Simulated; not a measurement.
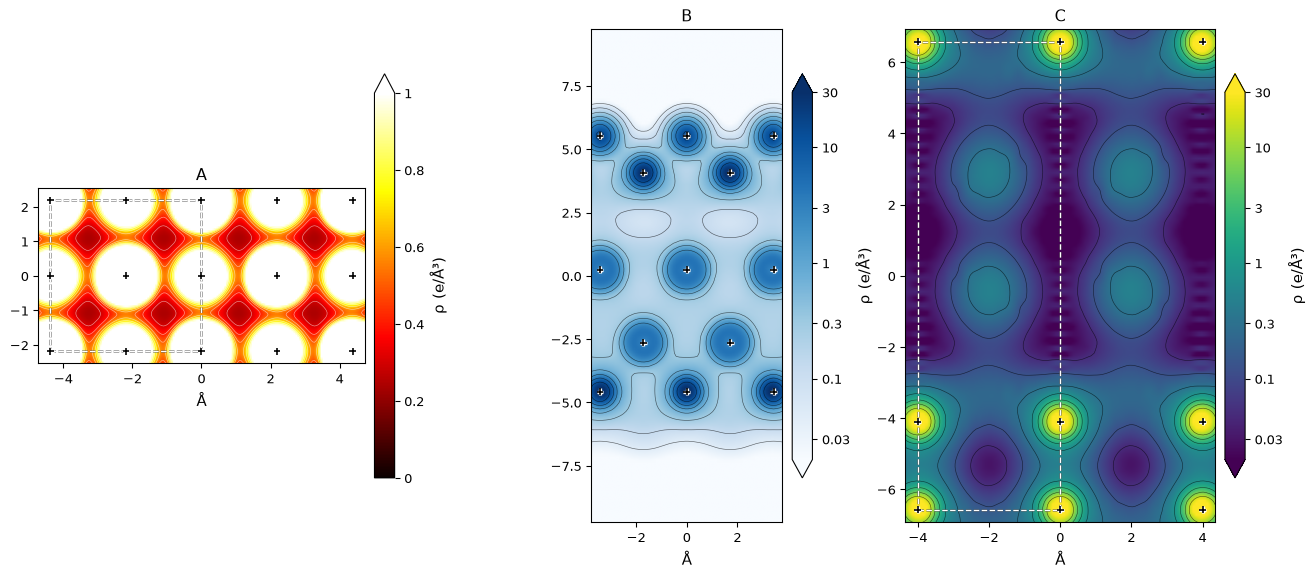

The valence pseudo-density of 3 systems, each on a plane through atoms (crosses mark nuclei in the plane).

Computed with an electronic-structure code, DFT PBEsol, scalar-relativistic, plane waves, PAW.

System 1: Ge, the (100) plane of the conventional cell. Space group P6₃/mmc; a cell that goes back to a database of computed crystals (as listed there, or changed since), not necessarily the ambient phase.

```
Ge
1.0
     4.00416    0.00000    0.00000
    -2.00208    3.46771    0.00000
     0.00000    0.00000   13.14505
Ge
8
Cartesian
  0.0000 0.0000 5.3475
  0.0000 0.0000 7.7975
  0.0000 0.0000 11.9201
  0.0000 0.0000 1.2250
  0.0000 2.3118 4.5237
  2.0021 1.1559 8.6213
  2.0021 1.1559 11.0963
  0.0000 2.3118 2.0488
```

System 2: TaN, the (010) plane of the conventional cell. Space group Fm-3m.

System 3: Ta4As4F (slab), the (100) plane of the calculation cell, a cut from vacuum to vacuum. Relaxed with some atoms or directions held in place (force components of up to 1.0 eV/Å remain); computed without spin polarisation.

```yaml
crystal:
  lattice:
    - [3.42870, 0.00000, 0.00000]
    - [0.00000, 3.42870, 0.00000]
    - [0.00000, 0.00000, 28.63613]
  atoms:
    - { symbol: Ta, position: [0.50000, 0.50000, 0.29683] }
    - { symbol: As, position: [0.00000, 0.00000, 0.32998] }
    - { symbol: Ta, position: [0.00000, 0.50000, 0.39794] }
    - { symbol: As, position: [0.50000, 0.00000, 0.43110] }
    - { symbol: Ta, position: [0.00000, 0.00000, 0.49847] }
    - { symbol: As, position: [0.50000, 0.50000, 0.53229] }
    - { symbol: Ta, position: [0.50000, 0.00000, 0.60020] }
    - { symbol: As, position: [0.00000, 0.50000, 0.63233] }
    - { symbol: F, position: [0.00000, 0.00000, 0.68307] }
```

Question: Match each panel to its system.

Answer: Panel A is system 2, TaN: the plane holds Ta and N. Ta–N (2.19 Å): ρ at the midpoint is about 0.56 e/Å³. Panel B is system 3, Ta4As4F: the plane holds As, Ta and F. Ta–As (2.59 Å): ρ at the midpoint is about 0.42 e/Å³. Panel C is system 1, Ge: the plane holds Ge. Ge–Ge (2.47 Å): ρ is about 0.47 e/Å³ halfway.

Wall-clock times: PBEsol cell relaxation (2 runs, 2 to 8 atoms), 16 s to 1.8 min each on 1 to 2 threads; PBEsol relaxation (9 atoms), 9 min on 2 threads. They ran on Arm Neoverse V1 or Intel Xeon at 2.5 GHz (Skylake/Cascade Lake). Launch command of the longest: `dft run input.yaml --threads 2 --pin off --max-ram 5120MiB --backend cpu --events-out ev --progress --plain --runs-dir out`. The times give a sense of scale, and aren't a controlled comparison. The hosts were shared, and the program was a development build.
